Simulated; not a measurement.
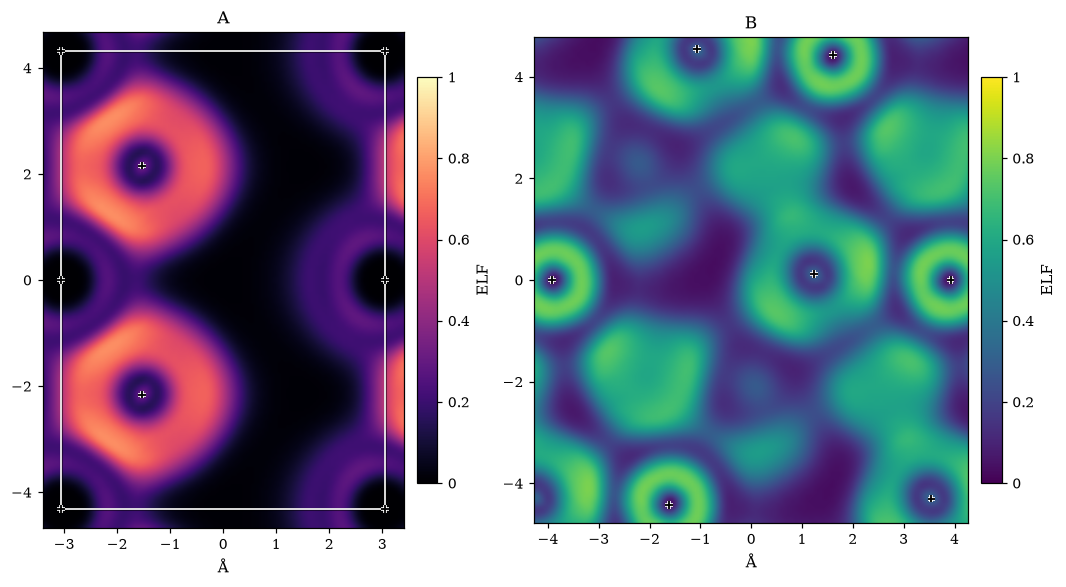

The electron localisation function of 2 systems, each on a plane through atoms (crosses mark nuclei in the plane).

Method: DFT r2SCAN, scalar-relativistic, plane waves, PAW.

System 1: NbAs2, the (110) plane of the conventional cell. Space group C2/m.

System 2: InAs, the (110) plane of the conventional cell. Space group F-43m.

```cif
data_structure
_symmetry_space_group_name_H-M 'P 1'
_symmetry_Int_Tables_number 1
_cell_length_a 6.1085
_cell_length_b 6.1085
_cell_length_c 6.1085
_cell_angle_alpha 90.000
_cell_angle_beta 90.000
_cell_angle_gamma 90.000
_cell_volume 227.93
loop_
_atom_site_label
_atom_site_type_symbol
_atom_site_fract_x
_atom_site_fract_y
_atom_site_fract_z
_atom_site_occupancy
In1 In 0.50000 0.50000 0.00000 1
In2 In 0.00000 0.50000 0.50000 1
In3 In 0.00000 0.00000 0.00000 1
In4 In 0.50000 0.00000 0.50000 1
As1 As 0.25000 0.75000 0.25000 1
As2 As 0.75000 0.75000 0.75000 1
As3 As 0.75000 0.25000 0.25000 1
As4 As 0.25000 0.25000 0.75000 1
```

Which map belongs to which system?

Panel A is system 2, InAs: the plane holds In and As. In–As (2.65 Å): the ELF peaks at about 0.75 between the atoms, as expected for localised, covalent bonding. Panel B is system 1, NbAs2: the plane holds Nb and As. Nb–As (2.68 Å): the ELF peaks at about 0.80 between the atoms.

One of the runs behind this, the r2SCAN single point (2 atoms in its input), took 66 s of wall time on one thread of Intel Xeon at 2.7 GHz, with a peak memory of 0.53 GiB. Command: `dft run input.yaml --threads 1 --pin off --max-ram 2560MiB --backend cpu --events-out ev --progress --plain --runs-dir out`. The host was shared, so the time is rough. The program was a development build.
